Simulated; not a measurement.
# W17S31 (cell charge +1, with a compensating background) (cell with a defect): what the fields show

```
CELL_PARAMETERS angstrom
12.63887 0.00000 0.00000
-6.31943 -10.94558 0.00000
0.00000 0.00000 -16.93947
ATOMIC_POSITIONS crystal
W 0.91983 0.58492 0.99430
W 0.16508 0.58492 0.99430
W 0.91615 0.33230 0.99872
W 0.41598 0.58361 0.00136
W 0.16639 0.33402 0.00136
W 0.91684 0.08342 0.00090
W 0.66763 0.58361 0.00136
W 0.41667 0.33333 0.00249
W 0.16639 0.08237 0.00136
W 0.91615 0.83385 0.99872
W 0.66763 0.33402 0.00136
W 0.41598 0.08237 0.00136
W 0.16508 0.83017 0.99430
W 0.66658 0.08342 0.00090
W 0.41770 0.83385 0.99872
W 0.66658 0.83316 0.00090
W 0.08333 0.66667 0.10307
S 0.32837 0.66873 0.09223
S 0.08127 0.42163 0.09223
S 0.58346 0.66693 0.09439
S 0.33264 0.41736 0.09497
S 0.08307 0.16654 0.09439
S 0.84035 0.66873 0.09223
S 0.58473 0.41736 0.09497
S 0.33264 0.16527 0.09497
S 0.08127 0.90965 0.09223
S 0.84035 0.42163 0.09223
S 0.58346 0.16654 0.09439
S 0.32837 0.90965 0.09223
S 0.83363 0.16726 0.09330
S 0.58274 0.91637 0.09330
S 0.83363 0.91637 0.09330
S 0.08333 0.66667 0.89809
S 0.33755 0.66838 0.90513
S 0.08162 0.41245 0.90513
S 0.58275 0.66551 0.90859
S 0.33354 0.41646 0.90904
S 0.08449 0.16725 0.90859
S 0.83083 0.66838 0.90513
S 0.58292 0.41646 0.90904
S 0.33354 0.16708 0.90904
S 0.08162 0.91917 0.90513
S 0.83083 0.41245 0.90513
S 0.58275 0.16725 0.90859
S 0.33755 0.91917 0.90513
S 0.83225 0.16450 0.90713
S 0.58550 0.91775 0.90713
S 0.83225 0.91775 0.90713
```

Spin-polarised.

All numbers below come from an electronic-structure code, DFT PBE+D3(BJ), scalar-relativistic, plane waves, PAW.

In a PAW calculation such maps are meaningful between the atoms, not at the nuclei.

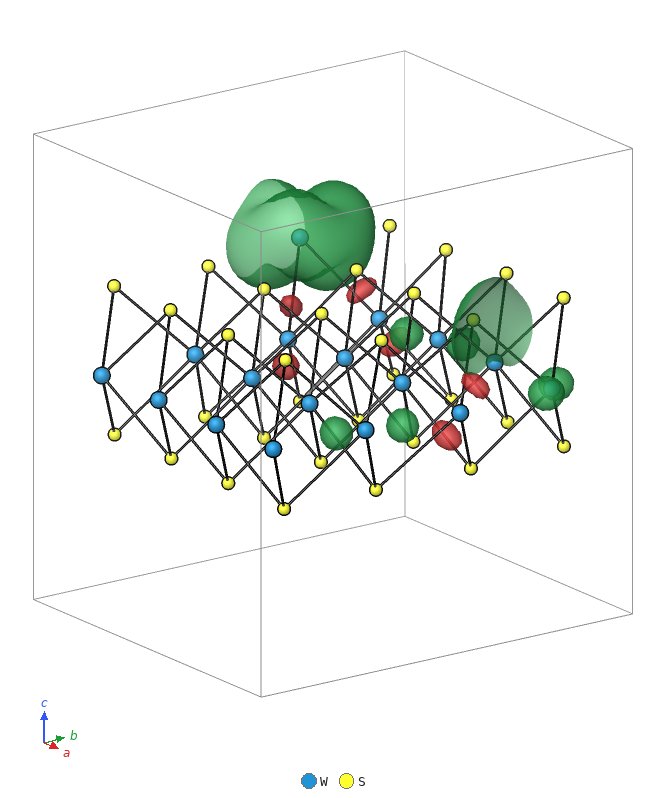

Figure 1. Isosurfaces of the spin density (up minus down) at +0.015 (green) and −0.015 e/Å³ (red), seen slightly off an axis. Sticks mark near contacts.

### Which atoms carry the moments, and with what signs?

The largest spin moments sit on W: +0.6 μB in one cell of 48 atoms: a single local moment. The cell of the calculation (48 atoms) carries 1.0 μB of net spin moment.

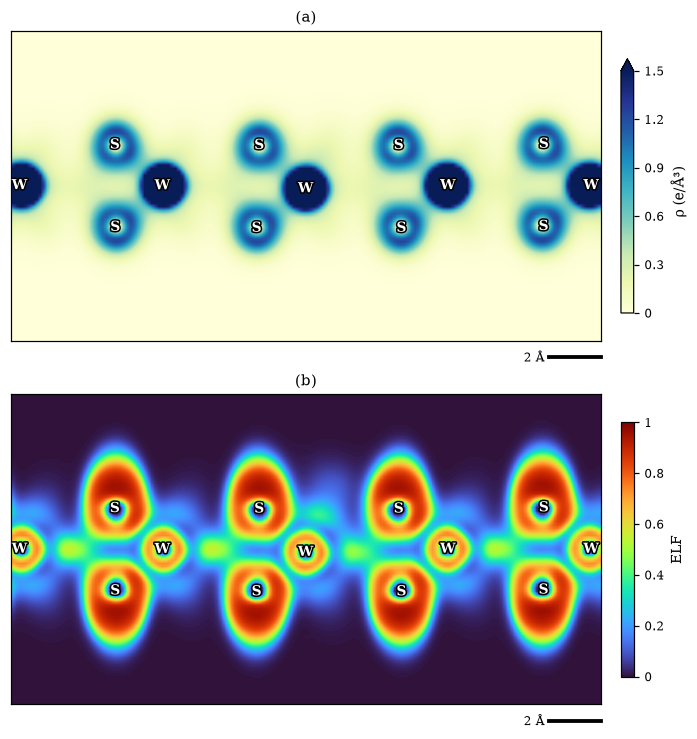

Figure 2. (a) valence electron density; (b) electron localisation function on the (110) plane of the calculation cell, a cut from vacuum to vacuum.

### Describe what can be read from this map.

Atoms in the plane: W and S.
W–S (2.42 Å): ρ is about 0.61 e/Å³ halfway; the ELF peaks at about 0.85 in the valence shell of S, 0.8 Å from its nucleus, and is about 0.45 at the midpoint.
The density dies away to nearly zero in the vacuum.
The features right at W lie inside the PAW spheres, where the map follows smoothed inner orbitals and isn't to be read closely.

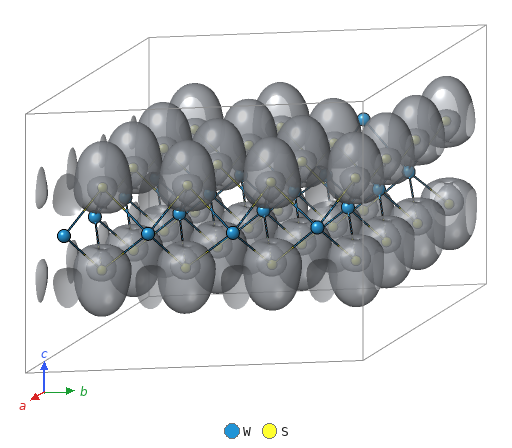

Figure 3. Isosurface of the ELF at 0.7 (grey), seen slightly off an axis. Only the valence region is drawn (cores and ρ < 0.01 e/Å³ removed). Sticks mark near contacts.

### Describe the localisation domains.

The surface consists of 31 regions wrapped around S (the valence shell of each), counted in one cell of 48 atoms. Counts are for one cell; the picture repeats the cell along the surface.


W–S (2.40 Å): the ELF peaks at about 0.85 in the valence shell of S, 0.8 Å from its nucleus, and is about 0.50 at the midpoint. W–W (2.57 Å): the ELF reaches about 0.55 near the midpoint.

### Does the calculation make it a metal, or give it a gap?

It is gapless in this calculation (a metal or semimetal).

Run time: the PBE+D3(BJ) relaxation behind this (48 atoms in its input) took 8.5 min (wall time) on 4 threads of Arm Neoverse V2, with a peak memory of 8.1 GiB. Command: `dft run input.yaml --threads 4 --pin off --max-ram 10240MiB --backend cpu --events-out ev --progress --plain --runs-dir out`. The host was shared, and the program was a development build.
